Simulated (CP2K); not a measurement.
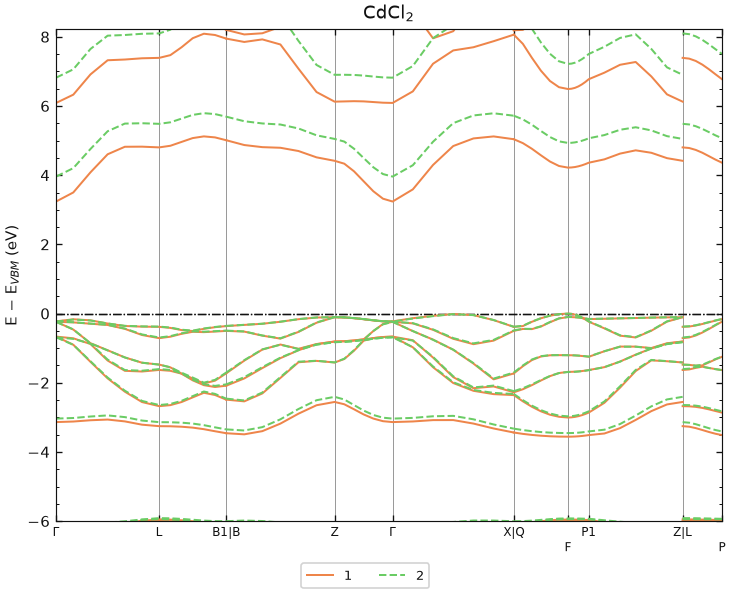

Band structures of CdCl$_{2}$, space group R-3m (No. 166), 3 atoms in the primitive cell (a = 3.850 Å, c = 17.460 Å (hexagonal axes)), by two methods on the same cell. Each is counted from its own valence-band top.

### Which curve is which? The methods: PBEsol, r2SCAN.

1 is PBEsol; 2 is r2SCAN. PBEsol gives a gap of 3.24 eV along the path and r2SCAN gives a gap of 3.96 eV along the path.

Settings. PBEsol: POTENTIAL_UZH Cd GTH-PBE-q12, Cl GTH-PBE-q7; TZVP-MOLOPT-PBE-GTH basis, no spin polarisation, no spin-orbit coupling, 8×8×8 k mesh, Fermi-Dirac smearing of 0.05 eV (CP2K 2026.2). r2SCAN: POTENTIAL_UZH Cd GTH-SCAN-q12, Cl GTH-SCAN-q7; TZVP-MOLOPT-SCAN-GTH basis, no spin polarisation, no spin-orbit coupling, 8×8×8 k mesh, Fermi-Dirac smearing of 0.1 eV (CP2K 2026.2).

In reduced coordinates of the cell that was run, L is (0.5, 0, 0), B1 is (0.5, 0.191, −0.191), B is (0.809, 0.5, 0.191), Z is (0.5, 0.5, 0.5), X is (0.345, 0, −0.345), Q is (0.655, 0.345, 0), F is (0.5, 0.5, 0), P1 is (0.655, 0.655, 0.191) and P is (0.809, 0.345, 0.345). The cell's inner coordinates are idealised or old. The basis of atomic orbitals isn't converged, which shifts gaps and empty levels. LDA, GGA and most meta-GGA functionals understate gaps. PBEsol: the potentials were made for another functional.

Wall times with 3 atoms in the input: PBEsol band structure, 40 s; r2SCAN band structure, 1.7 min. They ran on one thread of Arm Neoverse V1. Launch command: `OMP_NUM_THREADS=1 cp2k.psmp -i cdcl2_bands.inp -o cdcl2_bands.out`. This isn't a like-for-like benchmark. The hosts were shared with other jobs, which can slow a run.
